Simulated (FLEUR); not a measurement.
# Au: 7 runs along one coordinate

System: Au (1 atom in the cell).
Method: Kohn-Sham DFT of a periodic cell, PBE, all-electron, no spin polarisation (FLEUR MaX-R8.1 (later development tree)).

The 7 runs differ only in the geometry, by an even scaling of the cell at fixed fractional positions. The structure derives from an entry of the Crystallography Open Database.

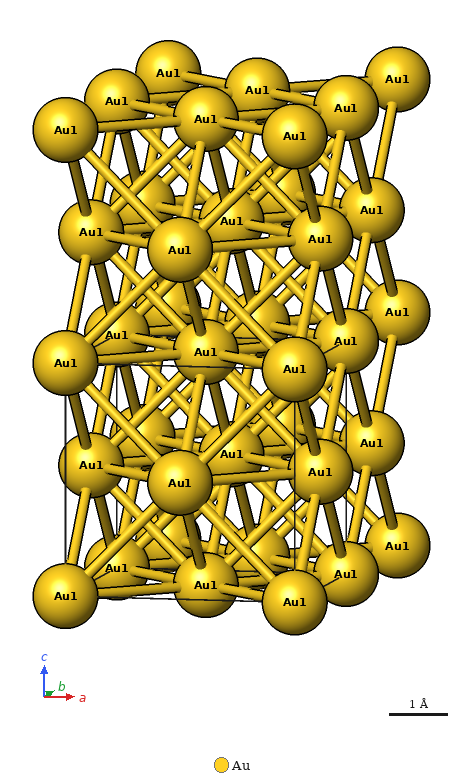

Figure 1. The structure of run 4 (ball-and-stick view of the cell 4 times as large as that of the calculation, set on its symmetry axes, repeated 1 × 2 × 2, seen slightly off an axis; atoms are numbered from 1 in the order of the input).

### Input of run 4
```
<?xml version="1.0" encoding="UTF-8" standalone="no"?>
<fleurInput fleurInputVersion="0.39">
   <comment>
      Au                                                                                                  
   </comment>
   <calculationSetup>
      <cutoffs Kmax="4.1" Gmax="12.7" GmaxXC="12.7" numbands="0"/>
      <scfLoop itmax="60" minDistance="0.00001" maxIterBroyd="15" imix="Anderson" alpha="0.05" precondParam="0.0" spinf="2.0" sdNocoIR="T"/>
      <coreElectrons ctail="T" frcor="F" kcrel="0" coretail_lmax="0"/>
      <xcFunctional name="pbe" relativisticCorrections="F"/>
      <magnetism jspins="1"/>
      <soc l_soc="F" theta="0.0" phi="0.0" spav="F"/>
      <expertModes spex="0" secvar="F"/>
      <geometryOptimization l_f="T" forcealpha="1.0" forcemix="BFGS" epsdisp="0.0005" epsforce="0.0002"/>
      <ldaU l_linMix="F" mixParam="0.05" spinf="1.0"/>
   </calculationSetup>
   <cell>
      <bzIntegration valenceElectrons="19.0" mode="hist" fermiSmearingEnergy="0.00183747">
         <kPointListSelection listName="default-1"/>
         <!-- k-points included here -->
         <xi:include xmlns:xi="http://www.w3.org/2001/XInclude" href="kpts.xml"> </xi:include>
      </bzIntegration>
      <!-- symmetry operations included here -->
      <xi:include xmlns:xi="http://www.w3.org/2001/XInclude" href="sym.xml"> </xi:include>
      <bulkLattice scale="1.0">
         <bravaisMatrix>
            <row-1>    0.0000000000000000     3.8455926635609998     3.8455926635609998</row-1>
            <row-2>    3.8455926635609998     0.0000000000000000     3.8455926635609998</row-2>
            <row-3>    3.8455926635609998     3.8455926635609998     0.0000000000000000</row-3>
         </bravaisMatrix>
      </bulkLattice>
   </cell>
   <atomSpecies>
      <species name="Gold (Au)" element="Au" atomicNumber="79">
         <mtSphere radius="2.47" gridPoints="833" logIncrement="0.016"/>
         <atomicCutoffs lmax="10" lnonsphr="8"/>
         <electronConfig flipSpins="F">
            <coreConfig>(1s1/2) (2s1/2) (2p1/2) (2p3/2) (3s1/2) (3p1/2) (3p3/2) (4s1/2) (3d3/2) (3d5/2) (4p1/2) (4p3/2) (4d3/2) (4d5/2) (4f5/2) (4f7/2)</coreConfig>
            <valenceConfig>(5s1/2) (5p1/2) (5p3/2) (6s1/2) (5d3/2) (5d5/2)</valenceConfig>
            <stateOccupation state="(6s1/2)" spinUp="0.500000" spinDown="0.500000"/>
         </electronConfig>
         <energyParameters s="6" p="6" d="5" f="5"/>
         <lo type="SCLO" l="0" n="5" eDeriv="0"/>
         <lo type="SCLO" l="1" n="5" eDeriv="0"/>
         <lo type="SCLO" l="1" n="5" eDeriv="1"/>
         <lo type="SCLO" l="2" n="5" eDeriv="2"/>
         <lo type="SCLO" l="3" n="5" eDeriv="2"/>
      </species>
   </atomSpecies>
   <atomGroups>
      <atomGroup species="Gold (Au)">
         <relPos label="                   1">.0000000000 .0000000000 .0000000000</relPos>
         <force calculate="T" relaxXYZ="TTT"/>
      </atomGroup>
   </atomGroups>
   <output dos="F" band="F" slice="F">
      <checks vchk="F" cdinf="F"/>
      <bandDOS minEnergy="-.5*Htr" maxEnergy="0.5*Htr" sigma="0.015" storeEVData="T"/>
      <vacuumDOS vacdos="F" integ="F" star="F" nstars="0" locx1="0.0" locy1="0.0" locx2="0.0" locy2="0.0" nstm="0" tworkf="0.0"/>
      <unfoldingBand unfoldBand="F" supercellX="1" supercellY="1" supercellZ="1"/>
      <plotting iplot="0" polar="F">
         <plot TwoD="T" vec1="  1.0  0.0  0.0" vec2="  0.0  1.0  0.0" vec3="  0.0  0.0  1.0" zero="  0.0  0.0  0.0" file="plot"/>
      </plotting>
      <chargeDensitySlicing numkpt="0" minEigenval="0.0" maxEigenval="0.0" nnne="0" pallst="F"/>
      <specialOutput eonly="F"/>
      <moessbauerParams electricFieldGradient="T" isomerShift="T" coreHyperfine="T" valenceHyperfine="T"/>
      <magneticCircularDichroism mcd="F" energyLo="-10.0" energyUp="0.0"/>
   </output>
  <!-- We include the file relax.xml here to enable relaxations (see documentation) -->
  <xi:include xmlns:xi="http://www.w3.org/2001/XInclude" href="relax.xml"> <xi:fallback/> </xi:include>
</fleurInput>
```

Command:
```bash
inpgen -f crystal.txt -profile fastHighL; fleur_MPI
```

Lattice vectors (Å) and fractional positions of run 4:
```
   0.000000    2.035000    2.035000
   2.035000    0.000000    2.035000
   2.035000    2.035000    0.000000
Au  0.000000  0.000000  0.000000
```

Run 5 has the same physical settings and fractional positions; its lattice vectors (Å) are:
```
   0.000000    2.048477    2.048477
   2.048477    0.000000    2.048477
   2.048477    2.048477    0.000000
```

### Results, with one run withheld

```csv
run,volume per atom (Å³),"free energy per atom, from the lowest run given (meV)"
1,15.843,146.52
2,16.181,98.68
3,16.518,61.89
4,16.855,34.64
5,17.192,?
6,17.529,4.55
7,17.866,0.00
```

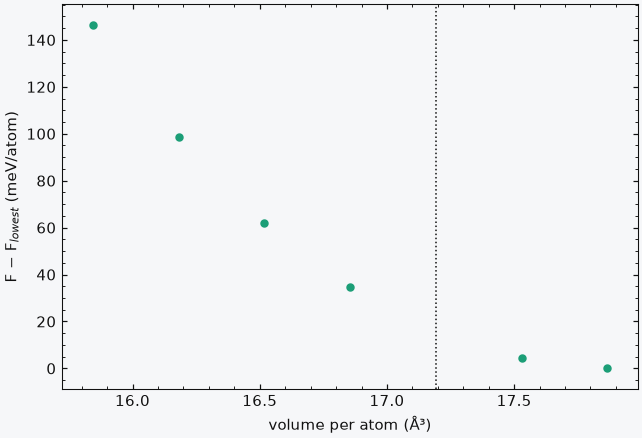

Figure 2. Free energy per atom of the runs given; the dotted line marks run 5.

What should run 5 give?

A cubic polynomial in V^(−2/3) (the Birch–Murnaghan form), fitted to the 6 runs given, misses them by at most 0.03 meV per atom. With x = V^(−2/3) − 0.15261 Å⁻², it reads F = 40.388 + 12195 x + 9.4394e+05 x² + 4.1964e+06 x³ (meV per atom). At run 5 it gives 15.84 meV per atom, and the run itself gives 15.86. The fit has no minimum inside this range.

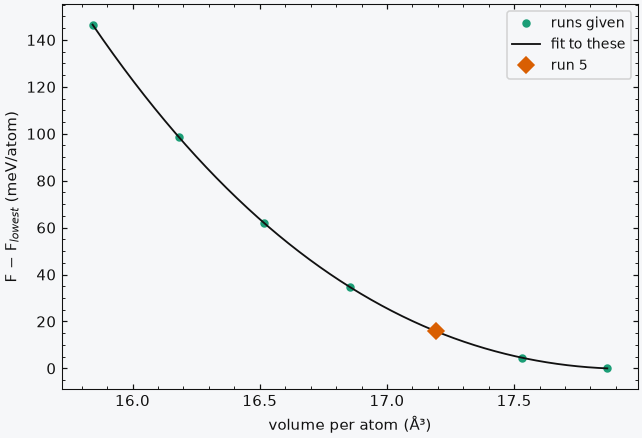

Figure 3. The fit and the withheld run.

### Output (run 5)
```
Welcome to FLEUR        (www.flapw.de)
      MaX-Release 8.1          (www.max-centre.eu)

 ========== k-point set info ==========
 Selected k-point list: default-1
 k-point list type: mesh
 11 x 11 x 11
 Number of k points: 56

 ------------Calculation Setup---------------------------
 Number of MPI-tasks      :            1
 Number of PE/node        :            1
 Number of OMP-threads    :            1
 Most efficient MPI parallelization for:
           1           2           4           7           8          14          28          56
 Additional eigenvalue parallelization possible
 Number of basis functions:          179
 Approximate size of matrices (H+S) per k-point:         0.000 GB
 --------------------------------------------------------

 Iteration:     1   Distance:      16.12909847 me/bohr^3

 Iteration:     2   Distance:      14.52816145 me/bohr^3

 Iteration:     3   Distance:       6.39314659 me/bohr^3

 Iteration:     4   Distance:       2.20361609 me/bohr^3

 Iteration:     5   Distance:       1.95212605 me/bohr^3

 Iteration:     6   Distance:       0.16874119 me/bohr^3

 Iteration:     7   Distance:       0.13156509 me/bohr^3

 Iteration:     8   Distance:       0.01741959 me/bohr^3

 Iteration:     9   Distance:       0.00450562 me/bohr^3

 Iteration:    10   Distance:       0.00181032 me/bohr^3

 Iteration:    11   Distance:       0.00010048 me/bohr^3

 Iteration:    12   Distance:       0.00011787 me/bohr^3

 Iteration:    13   Distance:       0.00000637 me/bohr^3

 ********************************************************************
 Run finished successfully
 Stop message:
   all done
 ********************************************************************
```

Notes: Spin–orbit coupling is left out, which matters for Au.

Wall-clock times: PBE equation of state (6 runs), 11 to 12 s each; PBE single point, 21 s. They ran on one thread of Arm Neoverse V1. The times give a sense of scale, and aren't a controlled comparison. The hosts were shared with other jobs, which can slow a run.
